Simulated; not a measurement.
# Sc (I4/mcm): reference runs

Aim: a first look at Sc with PBE, on the cell as given and on a disturbed one.

All numbers are computed with an electronic-structure code; they aren't measurements. Logs are shortened: lines on timing, memory, paths and dates and some standing lists are left out, and cuts for length are marked.

## (1) Starting point

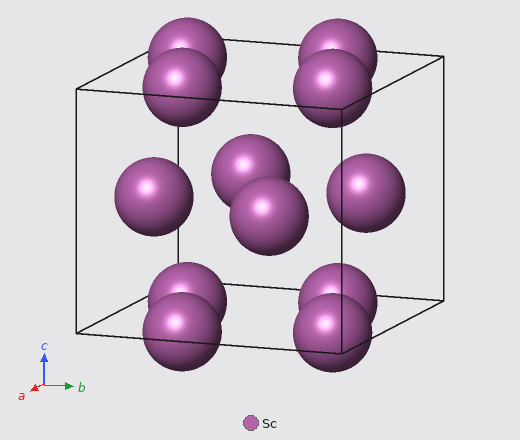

The structure, seen slightly off an axis (scandium pink).

This isn't the form of Sc at room conditions, which is hcp.

## (2) Single point, PBE

File input.yaml:

```yaml
crystal:
  lattice:
    - [-3.0880123167, 3.0880123167, 2.7062434742]
    - [3.0880123167, -3.0880123167, 2.7062434742]
    - [3.0880123167, 3.0880123167, -2.7062434742]
  atoms:
    - { symbol: Sc, position: [0.83626951, 0.66373049, 0.5] }
    - { symbol: Sc, position: [0.33626951, 0.83626951, 0.17253902] }
    - { symbol: Sc, position: [0.66373049, 0.16373049, 0.82746098] }
    - { symbol: Sc, position: [0.16373049, 0.33626951, 0.5] }
hamiltonian:
  xc: pbe
  pseudopotentials: { kind: paw }
kpoints:
  mp_grid: { grid: [7, 7, 7] }
scf:
  occupations: { method: fermi_dirac, width: 0.05 }
output:
  forces: true
  stress: true
  eigenvalues: true
  write_density: true
  write_potential: true
  elf: true
  volumetric_format: npy
```

Potentials or basis: built-in PAW.

Command:

```
dft run input.yaml --threads 2 --pin off --max-ram 5120MiB --backend cpu --events-out ev --progress --plain --runs-dir out
```

The log of the run:

```text
Warning: RAYON_NUM_THREADS=2 ignored (pool sized by the plan → 2); use --threads N
Engine: dft, x86_64-unknown-linux-gnu
Pseudopotentials: kind: paw
Pseudopotential: Sc, paw, valence charge 11, recommended cutoff 420 eV (normal), Sc.paw
Functional definition: PBE
  parameter kappa = 0.804
  parameter beta = 0.06672455060314922
  exchange = pbe_x(kappa = kappa, mu = beta*pi^2/3)
  correlation = pbe_c(beta = beta)
Crystal: 4 atoms, lattice volume = 103.225 Å³
Basis set: ecut = 420 eV, 2049 PW (Γ), exchange–correlation on 72×72×72 points (8 copies of the dense FFT grid, shifted against one another)
Bands: 27, of which v1, the nominal top of the filled ones, is band 22 counted from 1 (21 counted from 0)
Symmetry: 16 space group operations
Space group: I4/mcm (ITA 140), of the structure as read, at distance tolerance 4.7e-5 Å
k-points: 40 of 343
Non-local potential: Sc, projectors of the file, l = 0: 3, l = 1: 2, l = 2: 3, l = 3: 1
PAW form: soft (Blöchl's): semilocal exchange-correlation on the pseudo side does not see the compensation charge
PAW one-centre angular grid: Sc, 590 points (default); XC on 64 Gauss nodes
Initial density: superposition of atomic densities (neutral atoms: chi_scale 0, normalization atom), corrected by the library's trained network
Initial wavefunctions: pseudopotential atomic-orbital guess
Functional: x = pbe(κ = 0.804, μ = 0.2195149727645171), c = pbe(β = 0.06672455060314922)
SCF iter   1: F=—  HF=-8542.437872 eV  |F-HF|=—  |Δ(HF+E_count)|=         —  Δρ=5.27e-3  dr2=2.59e-2  ethr=1.77e-3  ⟨swp⟩=5.8  Hψ=4726  notcnv=0
preconditioner: auto → Kerker (q_TF=auto, 2.367 Å⁻¹)  [metal: Δε(μ)=0.026 eV  Ē_g=2.104 eV  σ=0.050 eV  W_gap=0.13  n_scr=18 (ndim 8)  ℏωp=12.7 eV  f_vac=0.000  D(μ)=5.67/eV (n_scr^D=54)]
SCF iter   2: F=—  HF=-8542.433401 eV  |F-HF|=—  |Δ(HF+E_count)|=   4.47e-3  Δρ=3.05e-3  dr2=1.02e-2  ethr=5.89e-5  ⟨swp⟩=1.1  Hψ=1402  notcnv=0
SCF iter   3: F=—  HF=-8542.431211 eV  |F-HF|=—  |Δ(HF+E_count)|=   2.19e-3  Δρ=5.42e-4  dr2=1.92e-4  ethr=2.31e-5  ⟨swp⟩=2.4  Hψ=1685  notcnv=0
SCF iter   4: F=—  HF=-8542.431168 eV  |F-HF|=—  |Δ(HF+E_count)|=   4.23e-5  Δρ=1.55e-4  dr2=3.09e-5  ethr=4.35e-7  ⟨swp⟩=2.2  Hψ=2015  notcnv=0
SCF iter   5: F=—  HF=-8542.431169 eV  |F-HF|=—  |Δ(HF+E_count)|=   1.64e-7  Δρ=4.14e-5  dr2=2.59e-6  ethr=7.03e-8  ⟨swp⟩=1.4  Hψ=1196  notcnv=0
SCF iter   6: F=—  HF=-8542.431169 eV  |F-HF|=—  |Δ(HF+E_count)|=   8.85e-8  Δρ=1.17e-5  dr2=2.24e-7  ethr=5.88e-9  ⟨swp⟩=2.3  Hψ=1518  notcnv=0
SCF iter   7: F=-8542.431169 eV  HF=-8542.431169 eV  |F-HF|=4.36e-9  |Δ(HF+E_count)|=   1.46e-8  Δρ=3.05e-6  dr2=1.45e-8  ethr=2.27e-10  ⟨swp⟩=7.8  Hψ=5753  notcnv=0
the search or the solves at the SCF's close seem to have found levels that the self-consistency loop had missed (the run counts 1). By its estimate they hold under 1e-12 electrons; where the run keeps them, the occupations were computed again with them
SCF 1 converged in 7 iterations: F = -8542.431169 eV  dr2 = 1.45e-8
SCF converged after 7 iterations
Free energy (F): -8542.431169 eV
Harris-Foulkes:  -8542.431169 eV  (|F-HF|=4.36e-9)
Internal energy: -8542.381676 eV  (E = F + TS)
E sigma→0 (E₀):  -8542.406422 eV
Entropy (-TS):   -0.049493 eV (-12.373 meV/atom)
Fermi energy:    8.652177 eV
--- Per-component energies (eV) ---
  E_band       = -699.418810
  E_kinetic    = 1042.085530
  E_local      = -3583.216252  (includes V_loc(G=0)·N_el)
  E_nonlocal   = 334.924899
  E_hartree    = 1243.482345
  E_xc         = -415.972803
  E_vxc        = -514.800531  (∫ρ·V_xc dr)
  E_paw        = -3822.677456  (= ΣΔE_a)
  E_vpaw       = -465.376660  (= ΣTr[D̂ρ^β])
  E_aug_tail   = 0.000040  (compensation charges beyond the density's cutoff)
  E_ewald      = -3341.007978
  E_smearing   = -0.049493  (= −TS)
  E_closure    = 0.000000  (closes the sum)
  Σ components = -8542.431169   (vs F -8542.431169, Δ=0.00e0)
--- Forces (eV/Å), atoms counted from 1 ---
  atom   1  Sc     0.03220673    -0.03220673    -0.00000000
  atom   2  Sc    -0.03220673    -0.03220673     0.00000000
  atom   3  Sc     0.03220673     0.03220673     0.00000000
  atom   4  Sc    -0.03220673     0.03220673     0.00000000
  max |Σ_I F_I| component: 2.08e-17 eV/Å
--- Stress (GPa, compression-positive) ---
        0.172964       0.000000      -0.000000
        0.000000       0.172964      -0.000000
       -0.000000       0.000000       0.090296
  P = ⅓ Tr σ = 0.1454 GPa (1.454 kbar)
--- Band table (eV; the first three rows and the last of 40) ---
  k-point 0: bands = ["-40.7324", "-40.6672", "-40.6181", "-40.6181", "-19.5010", "-19.4405", "-19.4405", "-19.3963", "-19.3963", "-19.3784", "-19.3447", "-19.3028", "-19.2288", "-19.1623", "-19.0207", "-19.0207", "3.7590", "7.8176", "8.0054", "8.2725", "8.3386", "8.3386", "8.9285", "9.6280", "9.6280", "10.0433", "10.0433"]
  k-point 1: bands = ["-40.7278", "-40.6679", "-40.6221", "-40.6181", "-19.4955", "-19.4582", "-19.4407", "-19.4277", "-19.3975", "-19.3338", "-19.3303", "-19.2827", "-19.2401", "-19.1644", "-19.0409", "-19.0223", "3.9472", "7.8945", "8.0405", "8.0431", "8.2227", "8.3267", "8.8831", "9.6342", "9.6401", "9.9449", "9.9608"]
  k-point 2: bands = ["-40.7162", "-40.6683", "-40.6334", "-40.6181", "-19.4882", "-19.4714", "-19.4442", "-19.4411", "-19.3890", "-19.3083", "-19.3062", "-19.2660", "-19.2451", "-19.1715", "-19.0798", "-19.0264", "4.4870", "7.4336", "7.9206", "8.0896", "8.1250", "8.2808", "8.7014", "9.6594", "9.6655", "9.8270", "10.0079"]
  k-point 39: bands = ["-40.6701", "-40.6695", "-40.6526", "-40.6440", "-19.5875", "-19.5122", "-19.4383", "-19.3726", "-19.3691", "-19.3360", "-19.2606", "-19.2128", "-19.1952", "-19.1897", "-19.0836", "-19.0826", "6.5087", "6.9547", "7.1945", "7.7528", "7.9866", "8.8195", "8.9071", "9.2892", "9.6081", "9.7540", "9.7866"]
```

v_z.tsv:

```text
# z_ang	v_es[eV]	v_tot[eV]
# format = dft-planar-average/11
# xc	pbe
# density_cutoff_ev	1680
# datasets	Sc=:simpson_from_first_knot:soft
# lattice	-3.088012317	3.088012317	2.706243474
# lattice	3.088012317	-3.088012317	2.706243474
# lattice	3.088012317	3.088012317	-2.706243474
# sites	4
# site	21	1.011203539	2.076808777	2.706243474
# site	21	2.076808777	-1.011203539	2.706243474
# site	21	1.011203539	4.099215856	-0.000000000
# site	21	2.076808777	1.011203539	0.000000000
0.000000	7.035547e0	-1.081120e0
0.142712	6.899882e0	-1.279808e0
0.285425	6.521383e0	-1.818633e0
0.428137	5.962522e0	-2.602940e0
0.570849	5.338274e0	-3.454938e0
0.713562	4.796429e0	-4.159240e0
0.856274	4.437891e0	-4.625669e0
0.998986	4.304213e0	-4.792871e0
1.141699	4.371093e0	-4.690897e0
1.284411	4.528545e0	-4.528045e0
1.427124	4.596517e0	-4.530643e0
1.569836	4.457012e0	-4.828498e0
1.712548	4.011765e0	-5.544979e0
1.855261	3.186182e0	-6.730384e0
1.997973	2.040234e0	-8.260874e0
2.140685	7.511326e-1	-9.910685e0
2.283398	-4.487963e-1	-1.141604e1
2.426110	-1.297419e0	-1.246559e1
2.568822	-1.601435e0	-1.283583e1
2.711535	-1.297419e0	-1.246559e1
2.854247	-4.487963e-1	-1.141604e1
2.996959	7.511326e-1	-9.910685e0
3.139672	2.040234e0	-8.260874e0
3.282384	3.186182e0	-6.730384e0
3.425097	4.011765e0	-5.544979e0
3.567809	4.457012e0	-4.828498e0
3.710521	4.596517e0	-4.530643e0
3.853234	4.528545e0	-4.528045e0
3.995946	4.371093e0	-4.690897e0
4.138658	4.304213e0	-4.792871e0
4.281371	4.437891e0	-4.625669e0
4.424083	4.796429e0	-4.159240e0
4.566795	5.338274e0	-3.454938e0
4.709508	5.962522e0	-2.602940e0
4.852220	6.521383e0	-1.818633e0
4.994932	6.899882e0	-1.279808e0
```

Wall time 5 s (2 threads of Intel Xeon at 2.50GHz (Skylake/Cascade Lake), shared host); peak memory 0.44 GiB.

What came out:

```
Free energy            : -8542.4312 eV
Pressure               : 0.1 GPa
Largest force          : 0.046 eV/Å
Band gap on the k mesh : none (metal or under the smearing width)
```

Forces on the atoms (eV/Å):
```
Sc   0.032 -0.032  0.000
Sc  -0.032 -0.032  0.000
Sc   0.032  0.032  0.000
Sc  -0.032  0.032  0.000
```

Stress tensor (GPa, compression positive):
```
0.17 0.00 0.00
0.00 0.17 0.00
0.00 0.00 0.09
```

The maps below are laid out on the conventional cell.

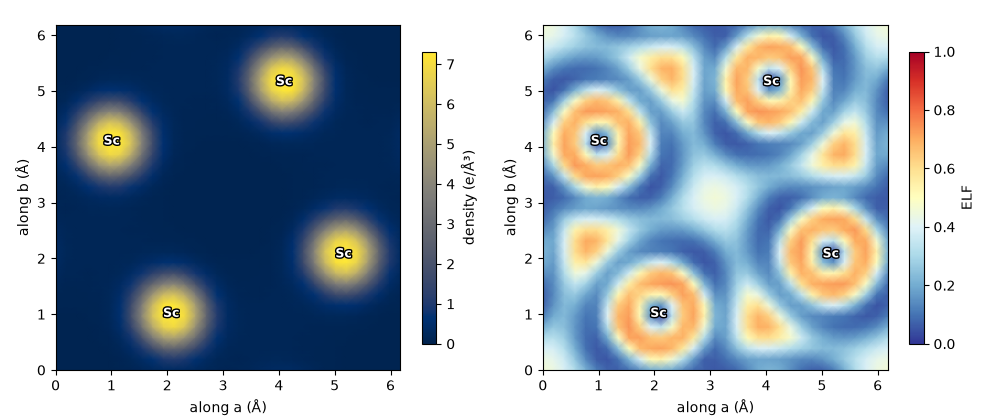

Density (left) and ELF (right) in the ab plane at z = 0.000 (fractional), which holds Sc. Only atoms in the plane are labelled. Both are smooth PAW fields of the valence electrons: close to the nuclei they are not physical.

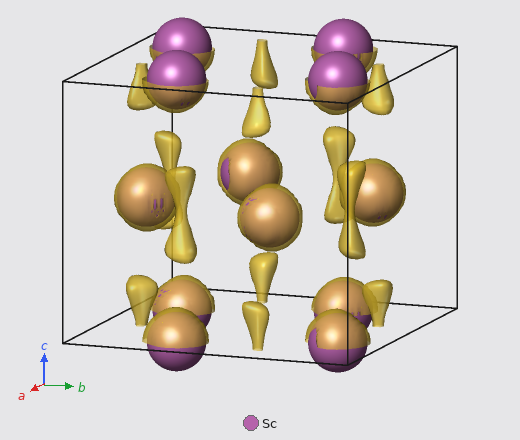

Surface of ELF = 0.69, just under the lower of the main maxima, in one cell; it is cut at the cell's faces.

Maxima of ELF: 0.75 between the atoms, 2.0 Å from Sc.

## (3) Single point, PBE (atoms moved at random, drawn with an rms of 0.05 Å)

File input.yaml:

```yaml
crystal:
  lattice:
    - [-3.0880123167, 3.0880123167, 2.7062434742]
    - [3.0880123167, -3.0880123167, 2.7062434742]
    - [3.0880123167, 3.0880123167, -2.7062434742]
  atoms:
    - { symbol: Sc, position: [0.837416, 0.672409, 0.500457] }
    - { symbol: Sc, position: [0.334484, 0.844764, 0.177195] }
    - { symbol: Sc, position: [0.658619, 0.176476, 0.831655] }
    - { symbol: Sc, position: [0.16909, 0.336693, 0.504978] }
hamiltonian:
  xc: pbe
  pseudopotentials: { kind: paw }
kpoints:
  mp_grid: { grid: [7, 7, 7] }
scf:
  occupations: { method: fermi_dirac, width: 0.05 }
output:
  forces: true
  stress: true
  eigenvalues: true
```

Potentials or basis: built-in PAW.

Command:

```
dft run input.yaml --threads 2 --pin off --max-ram 5120MiB --backend cpu --events-out ev --progress --plain --runs-dir out
```

The log of the run:

```text
Warning: RAYON_NUM_THREADS=2 ignored (pool sized by the plan → 2); use --threads N
[... 8 set-up lines as earlier in the session ...]
Crystal: 4 atoms, lattice volume = 103.225 Å³
Basis set: ecut = 420 eV, 2049 PW (Γ), exchange–correlation on 72×72×72 points (8 copies of the dense FFT grid, shifted against one another)
Bands: 27, of which v1, the nominal top of the filled ones, is band 22 counted from 1 (21 counted from 0)
Symmetry: 1 space group operations
Space group: P1 (ITA 1), of the structure as read, at distance tolerance 4.7e-5 Å
k-points: 172 of 343 (time reversal used)
[... 6 set-up lines as earlier in the session ...]
SCF iter   1: F=—  HF=-8542.418600 eV  |F-HF|=—  |Δ(HF+E_count)|=         —  Δρ=5.23e-3  dr2=2.59e-2  ethr=1.77e-3  ⟨swp⟩=5.9  Hψ=20567  notcnv=0
preconditioner: auto → Kerker (q_TF=auto, 2.367 Å⁻¹)  [metal: Δε(μ)=0.013 eV  Ē_g=2.098 eV  σ=0.050 eV  W_gap=0.06  n_scr=18 (ndim 8)  ℏωp=12.7 eV  f_vac=0.000  D(μ)=5.83/eV (n_scr^D=54)]
SCF iter   2: F=—  HF=-8542.414719 eV  |F-HF|=—  |Δ(HF+E_count)|=   3.88e-3  Δρ=3.06e-3  dr2=1.02e-2  ethr=5.88e-5  ⟨swp⟩=1.1  Hψ=6034  notcnv=0
SCF iter   3: F=—  HF=-8542.412615 eV  |F-HF|=—  |Δ(HF+E_count)|=   2.10e-3  Δρ=7.96e-4  dr2=8.85e-4  ethr=2.33e-5  ⟨swp⟩=2.6  Hψ=8062  notcnv=0
SCF iter   4: F=—  HF=-8542.412514 eV  |F-HF|=—  |Δ(HF+E_count)|=   1.01e-4  Δρ=3.82e-4  dr2=2.20e-4  ethr=2.01e-6  ⟨swp⟩=2.0  Hψ=5675  notcnv=0
SCF iter   5: F=—  HF=-8542.412491 eV  |F-HF|=—  |Δ(HF+E_count)|=   2.28e-5  Δρ=1.24e-4  dr2=1.97e-5  ethr=4.99e-7  ⟨swp⟩=2.0  Hψ=5502  notcnv=0
SCF iter   6: F=—  HF=-8542.412490 eV  |F-HF|=—  |Δ(HF+E_count)|=   1.45e-6  Δρ=5.68e-5  dr2=5.13e-6  ethr=4.47e-8  ⟨swp⟩=2.0  Hψ=5368  notcnv=0
SCF iter   7: F=—  HF=-8542.412489 eV  |F-HF|=—  |Δ(HF+E_count)|=   3.36e-7  Δρ=3.18e-5  dr2=1.83e-6  ethr=1.17e-8  ⟨swp⟩=2.0  Hψ=5552  notcnv=0
SCF iter   8: F=-8542.412489 eV  HF=-8542.412489 eV  |F-HF|=1.95e-8  |Δ(HF+E_count)|=   2.08e-7  Δρ=6.56e-6  dr2=7.41e-8  ethr=2.27e-10  ⟨swp⟩=3.3  Hψ=15448  notcnv=0
SCF 1 converged in 8 iterations: F = -8542.412489 eV  dr2 = 7.41e-8
SCF converged after 8 iterations
Free energy (F): -8542.412489 eV
Harris-Foulkes:  -8542.412489 eV  (|F-HF|=1.95e-8)
Internal energy: -8542.362275 eV  (E = F + TS)
E sigma→0 (E₀):  -8542.387382 eV
Entropy (-TS):   -0.050214 eV (-12.553 meV/atom)
Fermi energy:    8.663776 eV
--- Per-component energies (eV) ---
  E_band       = -699.503956
  E_kinetic    = 1041.983613
  E_local      = -3578.981719  (includes V_loc(G=0)·N_el)
  E_nonlocal   = 334.916844
  E_hartree    = 1241.337315
  E_xc         = -415.933671
  E_vxc        = -514.747505  (∫ρ·V_xc dr)
  E_paw        = -3822.665944  (= ΣΔE_a)
  E_vpaw       = -465.358577  (= ΣTr[D̂ρ^β])
  E_aug_tail   = 0.000040  (compensation charges beyond the density's cutoff)
  E_ewald      = -3343.018753
  E_smearing   = -0.050214  (= −TS)
  E_closure    = 0.000000  (closes the sum)
  Σ components = -8542.412489   (vs F -8542.412489, Δ=0.00e0)
--- Forces (eV/Å), atoms counted from 1 ---
  atom   1  Sc     0.05435533     0.08621158    -0.08517928
  atom   2  Sc    -0.13806481     0.01425170     0.02301544
  atom   3  Sc    -0.16933353     0.22745809     0.00274310
  atom   4  Sc     0.25305841    -0.32794367     0.05942041
  max |Σ_I F_I| component: 2.23e-5 eV/Å
--- Stress (GPa, compression-positive) ---
       -0.049272      -0.057834       0.049495
       -0.057834       0.142503      -0.033479
        0.049495      -0.033479       0.238024
  P = ⅓ Tr σ = 0.1104 GPa (1.104 kbar)
--- Band table (eV; the first three rows and the last of 172) ---
  k-point 0: bands = ["-40.7362", "-40.6700", "-40.6293", "-40.6159", "-19.4968", "-19.4662", "-19.4402", "-19.4063", "-19.4021", "-19.3618", "-19.3512", "-19.2963", "-19.2296", "-19.1630", "-19.0416", "-19.0209", "3.7584", "7.8229", "7.9750", "8.2276", "8.3486", "8.3778", "8.9341", "9.6320", "9.6663", "10.0103", "10.0333"]
  k-point 1: bands = ["-40.7320", "-40.6702", "-40.6295", "-40.6199", "-19.4939", "-19.4679", "-19.4560", "-19.4210", "-19.3976", "-19.3447", "-19.3287", "-19.2775", "-19.2419", "-19.1650", "-19.0441", "-19.0392", "3.9464", "7.8987", "8.0142", "8.0419", "8.2360", "8.3266", "8.8843", "9.6294", "9.6745", "9.9189", "9.9696"]
  k-point 2: bands = ["-40.7220", "-40.6690", "-40.6320", "-40.6287", "-19.4869", "-19.4739", "-19.4669", "-19.4255", "-19.3886", "-19.3258", "-19.3020", "-19.2729", "-19.2414", "-19.1716", "-19.0777", "-19.0473", "4.4860", "7.4289", "7.9475", "8.0879", "8.1168", "8.2774", "8.7101", "9.6263", "9.6939", "9.8197", "9.9851"]
  k-point 171: bands = ["-40.7085", "-40.6744", "-40.6459", "-40.6230", "-19.5170", "-19.5022", "-19.4518", "-19.3773", "-19.3547", "-19.3241", "-19.2954", "-19.2583", "-19.2532", "-19.2319", "-19.0835", "-19.0320", "4.9453", "7.3571", "7.5882", "7.7001", "8.4029", "8.4939", "8.9146", "9.4263", "9.4511", "9.7738", "9.9058"]
```

Wall time 33 s (2 threads of Intel Xeon at 2.50GHz (Skylake/Cascade Lake), shared host); peak memory 0.64 GiB.

What came out:

```
Free energy            : -8542.4125 eV
Pressure               : 0.1 GPa
Largest force          : 0.418 eV/Å
Band gap on the k mesh : none (metal or under the smearing width)
```

Forces on the atoms (eV/Å):
```
Sc   0.054  0.086 -0.085
Sc  -0.138  0.014  0.023
Sc  -0.169  0.227  0.003
Sc   0.253 -0.328  0.059
```
